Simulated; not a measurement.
## Single-point calculation, with input and output: GaAs (part 2 of 2)

Continued. System: GaAs (slab, 16 atoms in the cell). Method: DFT PBEsol, scalar-relativistic, plane waves, PAW, no spin polarisation; cutoff 420 eV, 9×5×1 k-mesh, Gaussian smearing of 0.05 eV. The structure derives from a Materials Project entry. It belongs to a series of runs on one base structure; here: (1 0 1) slab cut from the bulk.

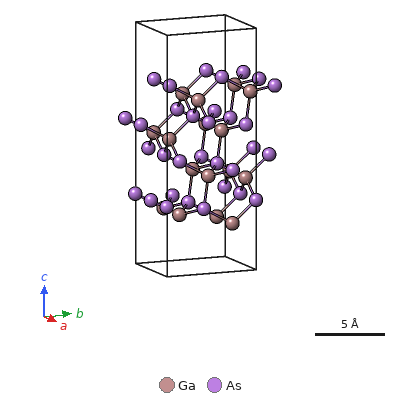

**Figure 1.** The structure as given in the input (ball-and-stick view of the 2 × 1 repeat of the cell, with the vacuum cut short, seen slightly off an axis; bonded neighbours outside the cell are drawn too).

## Output, continued
```
  k-point 1: bands = ["-34.4719", "-34.4636", "-34.4295", "-34.4154", "-34.4126", "-34.3518", "-34.3508", "-34.3507", "-34.3500", "-34.3477", "-34.3395", "-34.3390", "-34.3337", "-34.3036", "-34.2943", "-34.1386", "-34.1328", "-34.1262", "-34.1182", "-34.1152", "-34.0127", "-34.0082", "-34.0024", "-33.9989", "-33.9911", "-33.9151", "-33.9091", "-33.9002", "-33.8886", "-33.8833", "-33.6909", "-33.6652", "-33.6276", "-33.5420", "-33.5315", "-33.4361", "-33.4355", "-33.4323", "-33.4227", "-33.4154", "-14.1260", "-14.1021", "-14.0776", "-14.0229", "-13.9968", "-13.9947", "-13.9666", "-13.9309", "-13.9110", "-13.8950", "-13.8941", "-13.8631", "-13.8540", "-13.8377", "-13.8256", "-13.6488", "-13.6219", "-13.5743", "-13.5705", "-13.5406", "-13.5329", "-13.5258", "-13.5244", "-13.5126", "-13.4775", "-13.4757", "-13.4663", "-13.4559", "-13.4440", "-13.3935", "-13.1495", "-13.1102", "-13.1088", "-13.0508", "-13.0290", "-13.0180", "-12.9895", "-12.9664", "-12.9191", "-12.9054", "-11.4768", "-10.8532", "-10.3897", "-10.1786", "-9.9248", "-9.5542", "-9.1625", "-8.3400", "-5.6671", "-5.3562", "-5.0435", "-4.7461", "-4.0748", "-3.6812", "-2.5419", "-2.0961", "-1.6350", "-1.3051", "-1.1551", "-0.8865", "-0.7392", "-0.7013", "-0.5784", "-0.4304", "-0.2112", "0.0261", "0.2955", "0.4393", "0.5789", "0.8581", "0.9752", "1.0762", "1.7104", "2.4544", "2.4868", "2.5333", "2.9543", "3.0383", "3.4302", "3.5450", "3.7015", "4.4496", "4.6079", "4.6861", "4.7754", "5.0614", "5.1466", "5.3989", "5.4004", "5.5505", "5.7502", "6.0852", "6.1161", "6.4071", "6.6107"]
  k-point 2: bands = ["-34.4719", "-34.4636", "-34.4295", "-34.4154", "-34.4126", "-34.3518", "-34.3508", "-34.3507", "-34.3500", "-34.3477", "-34.3395", "-34.3390", "-34.3337", "-34.3036", "-34.2943", "-34.1386", "-34.1328", "-34.1262", "-34.1182", "-34.1152", "-34.0127", "-34.0082", "-34.0024", "-33.9989", "-33.9911", "-33.9151", "-33.9091", "-33.9002", "-33.8886", "-33.8833", "-33.6909", "-33.6652", "-33.6276", "-33.5420", "-33.5315", "-33.4362", "-33.4355", "-33.4323", "-33.4227", "-33.4154", "-14.1262", "-14.1018", "-14.0777", "-14.0232", "-13.9948", "-13.9945", "-13.9687", "-13.9238", "-13.9113", "-13.9029", "-13.8949", "-13.8626", "-13.8548", "-13.8377", "-13.8245", "-13.6480", "-13.6218", "-13.5708", "-13.5695", "-13.5472", "-13.5329", "-13.5246", "-13.5235", "-13.5131", "-13.4794", "-13.4765", "-13.4657", "-13.4559", "-13.4440", "-13.3932", "-13.1492", "-13.1102", "-13.1091", "-13.0465", "-13.0315", "-13.0186", "-12.9918", "-12.9660", "-12.9188", "-12.9052", "-11.2278", "-10.8437", "-10.6202", "-10.2983", "-9.9978", "-9.6388", "-9.0346", "-8.4546", "-5.6116", "-5.1871", "-4.6295", "-4.0865", "-3.8391", "-3.1139", "-2.9537", "-2.7773", "-2.2483", "-1.8709", "-1.4625", "-1.3544", "-0.8844", "-0.8410", "-0.2952", "-0.2830", "-0.1575", "0.0017", "0.1569", "0.4350", "0.5071", "0.8215", "0.8961", "1.0927", "1.6065", "2.4502", "2.5249", "2.7873", "3.0890", "3.2949", "3.5881", "3.6726", "4.1165", "4.5618", "4.7571", "4.7858", "5.0781", "5.2868", "5.5207", "5.5749", "5.7157", "5.8213", "5.8409", "6.0615", "6.1574", "6.2679", "6.4182"]
  k-point 22: bands = ["-34.4710", "-34.4640", "-34.4294", "-34.4158", "-34.4119", "-34.3522", "-34.3511", "-34.3501", "-34.3487", "-34.3477", "-34.3394", "-34.3392", "-34.3336", "-34.3027", "-34.2947", "-34.1385", "-34.1327", "-34.1266", "-34.1169", "-34.1155", "-34.0124", "-34.0086", "-34.0023", "-33.9977", "-33.9914", "-33.9151", "-33.9090", "-33.9006", "-33.8871", "-33.8836", "-33.6899", "-33.6654", "-33.6279", "-33.5420", "-33.5315", "-33.4365", "-33.4354", "-33.4321", "-33.4215", "-33.4157", "-14.1474", "-14.1043", "-14.0748", "-14.0150", "-14.0066", "-13.9980", "-13.9556", "-13.9454", "-13.9297", "-13.8877", "-13.8849", "-13.8594", "-13.8497", "-13.8371", "-13.8320", "-13.6537", "-13.6142", "-13.5907", "-13.5826", "-13.5351", "-13.5323", "-13.5155", "-13.5074", "-13.5066", "-13.4777", "-13.4722", "-13.4674", "-13.4627", "-13.4502", "-13.3909", "-13.1715", "-13.1104", "-13.0914", "-13.0389", "-13.0290", "-13.0161", "-13.0036", "-12.9690", "-12.9188", "-12.9042", "-10.3147", "-9.9479", "-9.6053", "-9.5703", "-9.3577", "-9.0582", "-8.7279", "-8.1458", "-5.8325", "-5.6322", "-5.5271", "-5.3128", "-4.9674", "-4.7437", "-4.0315", "-3.7742", "-2.7623", "-2.5127", "-2.2809", "-2.1351", "-1.7769", "-1.6940", "-1.1956", "-1.0527", "-0.8429", "-0.8054", "-0.6914", "-0.5095", "-0.0325", "0.5348", "0.6983", "0.8914", "1.0474", "1.2481", "1.5537", "2.9427", "3.1384", "3.3474", "3.4857", "4.0086", "4.2335", "4.5081", "4.9558", "5.1070", "5.1964", "5.3746", "5.5055", "5.8438", "5.9288", "6.1375", "6.2799", "6.4806", "6.6285", "6.6940", "6.9578"]
```

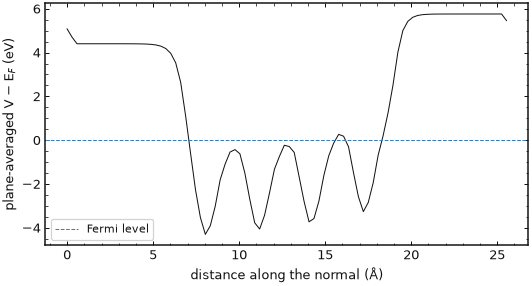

**Figure 2.** Plane average of the electrostatic potential energy of an electron across the cell, from the Fermi level. The vacuum level lies 5.76 eV above the Fermi level on the upper side and 4.40 eV on the lower.

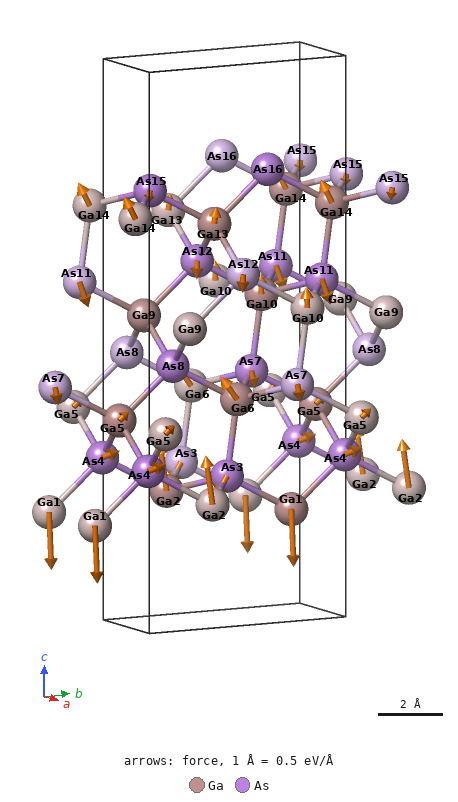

**Figure 3.** Forces on the atoms as orange arrows (ball-and-stick view of the cell of the calculation, with the vacuum cut short, seen slightly off an axis; neighbours outside the cell are drawn fainter; atoms are numbered from 1 in the order of the input). The largest act on Ga1 (0.92 eV/Å); Ga2 (0.80 eV/Å); Ga6 (0.46 eV/Å); As11 (0.44 eV/Å), among others. The geometry is not a stationary point of this energy.

This output came from the following input.

## The input
```yaml
crystal:
  lattice:
    - [3.9890780721, 0.0, 0.0]
    - [-1.994539036, 7.4285094886, 0.0]
    - [0.0, 0.0, 25.8285971473]
  atoms:
    - { symbol: Ga, position: [0.8761621182, 0.7523242364, 0.2903758171] }
    - { symbol: Ga, position: [0.1441848959, 0.2883697917, 0.310110648] }
    - { symbol: As, position: [0.729599882, 0.4591997639, 0.3346623942] }
    - { symbol: As, position: [0.9976226596, 0.9952453192, 0.3543972252] }
    - { symbol: Ga, position: [0.4842987841, 0.9685975683, 0.408784803] }
    - { symbol: Ga, position: [0.7523215618, 0.5046431236, 0.428519634] }
    - { symbol: As, position: [0.3377365479, 0.6754730958, 0.4530713801] }
    - { symbol: As, position: [0.6057593255, 0.2115186511, 0.4728062111] }
    - { symbol: Ga, position: [0.09243545, 0.1848709001, 0.5271937889] }
    - { symbol: Ga, position: [0.3604582277, 0.7209164554, 0.5469286199] }
    - { symbol: As, position: [0.9458732138, 0.8917464276, 0.571480366] }
    - { symbol: As, position: [0.2138959915, 0.4277919829, 0.591215197] }
    - { symbol: Ga, position: [0.700572116, 0.4011442319, 0.6456027748] }
    - { symbol: Ga, position: [0.9685948936, 0.9371897872, 0.6653376058] }
    - { symbol: As, position: [0.5540098797, 0.1080197594, 0.689889352] }
    - { symbol: As, position: [0.8220326574, 0.6440653147, 0.7096241829] }
basis:
  ecutwfc: 420
kpoints:
  mp_grid: { grid: [9, 5, 1] }
hamiltonian:
  xc: pbesol
scf:
  occupations: { method: gaussian, width: 0.05 }
output:
  forces: true
  stress: true
  eigenvalues: true
efield:
  axis: 3
  dipole_correction: true
  ramp_width: 0.04
```

Run as:
```bash
dft run input.yaml --threads 2 --pin off --max-ram 5120MiB --backend cpu --events-out ev --progress --plain --runs-dir out
```

## Summary

- outcome: converged
- electrons treated: 224
- free energy: −68449.1466 eV
- work function, top face: 5.76 eV
- work function, bottom face: 4.40 eV
- Fermi energy: 1.099 eV
- gap on the k-point mesh: none (metallic)
- work function (upper face): 5.76 eV
- largest force (length of the vector): 0.924 eV/Å
- hardware: 2 threads of Intel Xeon @ 2.50GHz (Skylake/Cascade Lake), 189 GiB of memory available, shared host
- wall time: 3.9 min (CPU time 7.7 min)
- peak memory: 2.4 GiB

## Notes

The program warns: the k-point mesh lowers the symmetry that the run can use.
